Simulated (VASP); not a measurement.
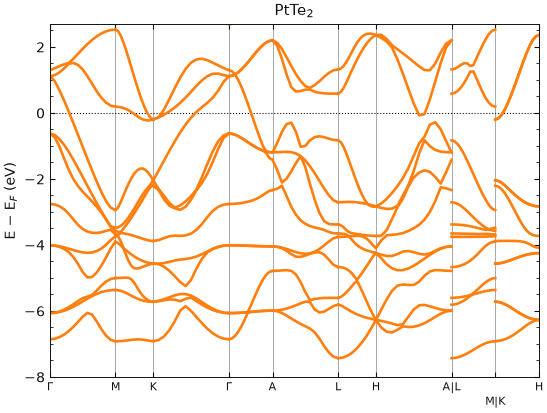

Write a caption that states what the plot shows.

Band structure of CdI2-type PtTe$_{2}$, space group P-3m1 (No. 164), 3 atoms in the cell (a = 4.026 Å, c = 5.223 Å (hexagonal axes)). Level of theory: PBE, VASP PAW PBE potentials, release 64 (Te, Pt), no spin polarisation, no spin-orbit coupling, 9×9×6 k mesh, 520 eV cutoff, Gaussian smearing of 0.02 eV; code VASP 6.6.1. Energies are counted from the Fermi level.

A metal: bands cross the Fermi level along this path. At A the nearest levels lie 1.19 eV below and 2.20 eV above the Fermi level.

Spin-orbit coupling is left out, which matters for Pt and Te. The cell was derived from a database entry in an earlier step, so it needn't be the measured one. Bands are joined in order of energy, so crossings between the computed points show as kinks or gaps.

Time and hardware: the PBE band structure behind this (3 atoms in its input) needed 4.1 min (wall time) on one MPI rank of AMD EPYC 7R43 (Zen 3). Command: `mpirun -np 1 vasp_std > vasp.out`. The host was shared, so the time is rough.
